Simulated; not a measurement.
Read the following structure.

```
Sn
1.0
     3.13378    0.00000    0.00000
     0.00000    3.13378    0.00000
     0.00000    0.00000    6.00624
Sn
2
Direct
  0.00000 0.00000 0.00000
  0.50000 0.50000 0.50000
```

**Give a crystallographic description of this input.**

The element is tin. The structure has I4/mmm (No. 139) symmetry and a body-centred tetragonal lattice. The cell holds two atoms. Sn is linked to four Sn in a square planar arrangement at 3.13 Å. The contacts within bonding distance build Sn layers parallel to (001).

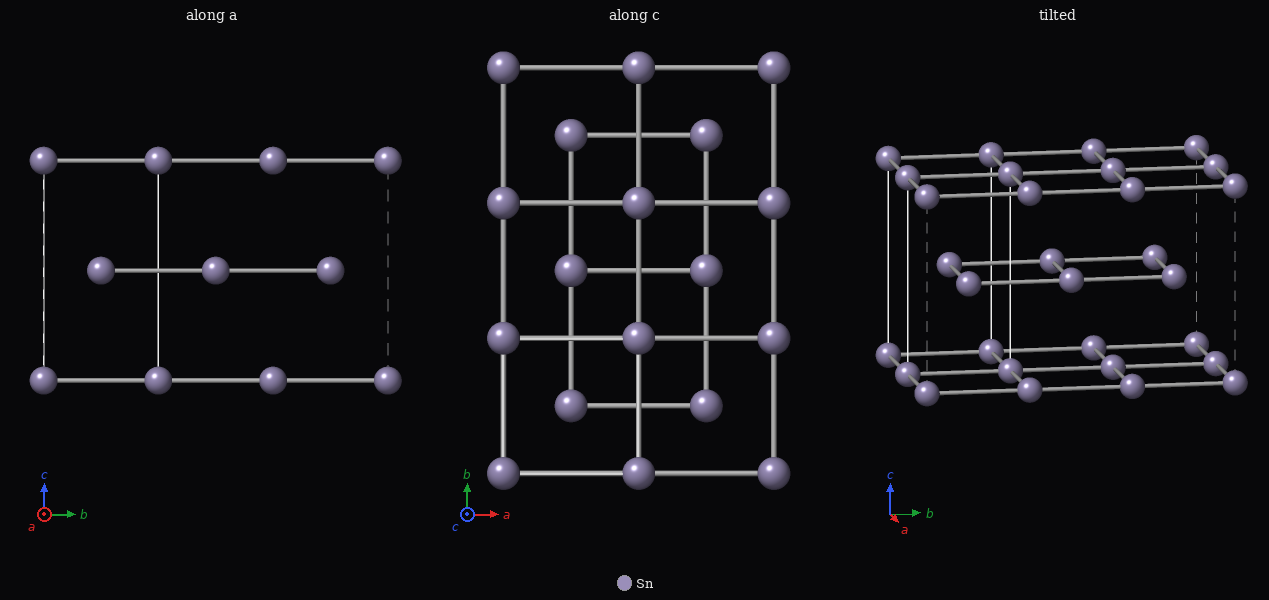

We look at a ball-and-stick model of the crystal along the a axis, along the c axis and slightly off an axis. The picture spans 2×3×1 cells, one conventional unit cell being drawn with solid lines. Colours: tin purple.

The model was built from a structure as deposited in the Crystallography Open Database. The cell was then strained or its atoms displaced on purpose. A calculation with the program used it as input.

The PBEsol single point behind this took 5.8 s of wall time on one thread of AMD EPYC 9R45 (Zen 5), with a peak memory of 0.48 GiB. The host was shared, so the time is rough. The program was a development build.
